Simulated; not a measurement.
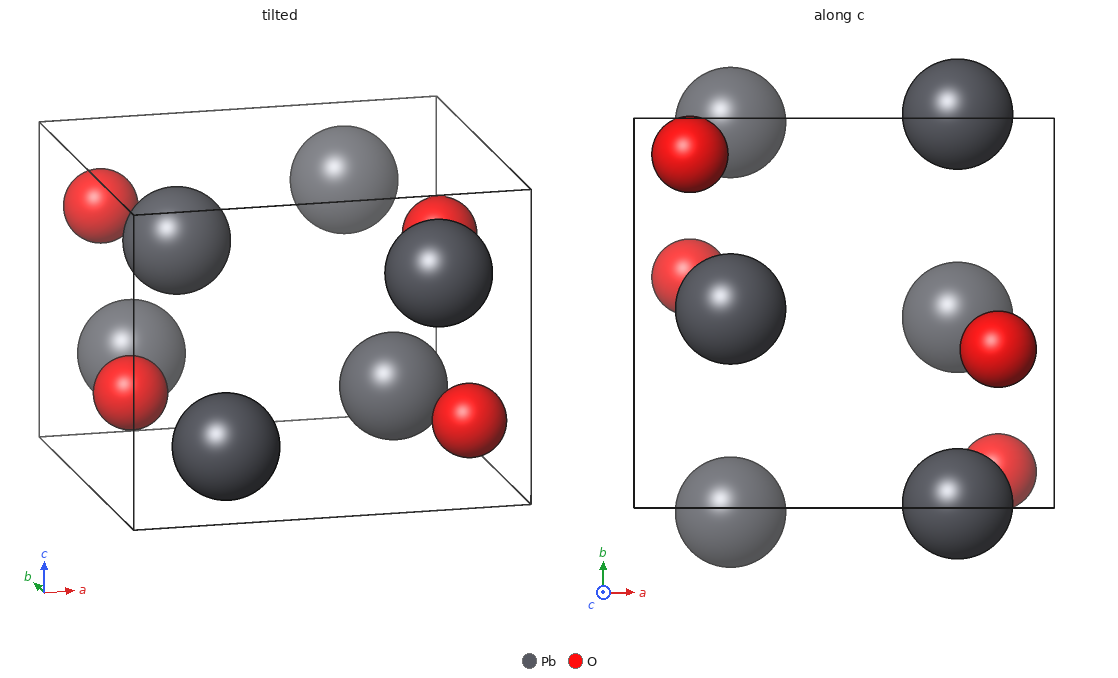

The image is a spheres-only drawing of a crystal, viewed slightly off an axis and along the c axis. The box is the conventional unit cell; atoms on or close to its faces, edges and corners are drawn wherever they repeat.

PbO, space group Pbcm (No. 57), a = 5.931 Å, b = 5.501 Å, c = 4.708 Å, α = 90.00°, β = 90.00°, γ = 90.00°. Starting structure: a structure as deposited in the Crystallography Open Database. Earlier steps of the study may have refined or changed the cell and positions. The program was used for an electronic-structure calculation on it.

This one geometry was computed with an electronic-structure code (DFT, plane waves, PAW) at six levels of theory: PBE, PBE0, dielectric-dependent PBE0 (fraction 1/eps_inf of PBE), LDA, Hartree-Fock and PBE with spin-orbit coupling.

### Which level gives the highest pressure at this volume, and what does that say about its equilibrium volume?

Highest: PBE (4.6 GPa) and PBE with spin-orbit coupling (4.4 GPa), which points to the largest equilibrium volume. Lowest, with the smallest volume: LDA (-2.4 GPa). Levels within 0.5 GPa of each other can't be told apart.

### How does the band gap change with the level of theory?

PBE with spin-orbit coupling: a gap of 1.99 eV, indirect; LDA: a gap of 2.00 eV, indirect; PBE: a gap of 2.12 eV, indirect; dielectric-dependent PBE0 (fraction 1/eps_inf of PBE): a gap of 2.96 eV, indirect; PBE0: a gap of 3.61 eV, indirect; Hartree-Fock: a gap of 8.93 eV, indirect.

### Collect the results in a table.

| level | cutoff (eV) | k-mesh of the run's cell | gap (eV) | pressure (GPa) |
| --- | --- | --- | --- | --- |
| PBE | 420 | 4×6×6 | 2.12 | 4.6 |
| PBE0 | 420 | 4×4×4 | 3.61 | 0.7 |
| dielectric-dependent PBE0 (fraction 1/eps_inf of PBE) | 420 | 4×4×4 | 2.96 | 2.3 |
| LDA | 420 | 4×6×6 | 2.00 | -2.4 |
| Hartree-Fock | 420 | 4×4×4 | 8.93 | 1.4 |
| PBE with spin-orbit coupling | 420 | 4×6×6 | 1.99 | 4.4 |

Gaps are taken on the k-mesh or band path of each run.

Timing: 6 timed runs behind this (inputs of 8 atoms) needed 4.9 s to 3 min of wall time each (median 1.7 min), on 4 threads of Arm Neoverse V2. For example: LDA single point, 4.9 s; PBE band structure, 8.1 s; PBE0 single point, 2.6 min. Launch command: `dft run input.yaml --threads 4 --pin off --max-ram 7372MiB --backend cpu --events-out ev --progress --plain --runs-dir out`. This isn't a like-for-like benchmark. The hosts were shared with other jobs. The program was a development build.
